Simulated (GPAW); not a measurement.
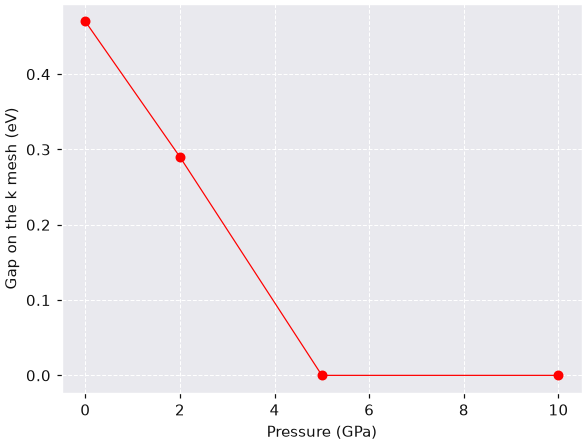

Smallest gap on the k mesh.

System: ZrSeS, space group P3m1 (No. 156), 3 atoms in the cell; at the first pressure, a = 3.682 Å, c = 5.999 Å (hexagonal axes). Cell and atoms are relaxed at each pressure. Level of theory: PBEsol, PAW data sets generated in the run's folder for this functional, no spin polarisation, no spin-orbit coupling, 6×6×3 k mesh, 600 eV cutoff, Fermi-Dirac smearing of 0.05 eV; code GPAW.

Question: How does the gap change along the series?

Answer: The gap falls from 0.47 eV at 0 GPa to 0.29 eV at 2 GPa and closes on the mesh between 2 GPa and 5 GPa.

| pressure | gap (eV) | volume (Å³/atom) |
| --- | --- | --- |
| 0 GPa | 0.47 | 23.48 |
| 2 GPa | 0.29 | 22.06 |
| 5 GPa | none | 20.78 |
| 10 GPa | none | 19.44 |

Later steps reuse the first step's grids. This functional lacks dispersion, which binds the layers, so the relaxed spacing across them comes out too large. Spin-orbit coupling is left out, which matters for Se. The cell comes from a database of computed structures, and whether it is the stable form of this composition wasn't checked. An odd mesh through Γ misses points on the zone boundary, where band edges often lie. LDA, GGA and most meta-GGA functionals understate gaps.

Run times: 4 timed runs behind this (PBEsol cell relaxation; inputs of 3 atoms) needed 2.7 to 3.5 min of wall time each, on one thread of Arm Neoverse V2. The hosts were shared with other jobs, which can slow a run.
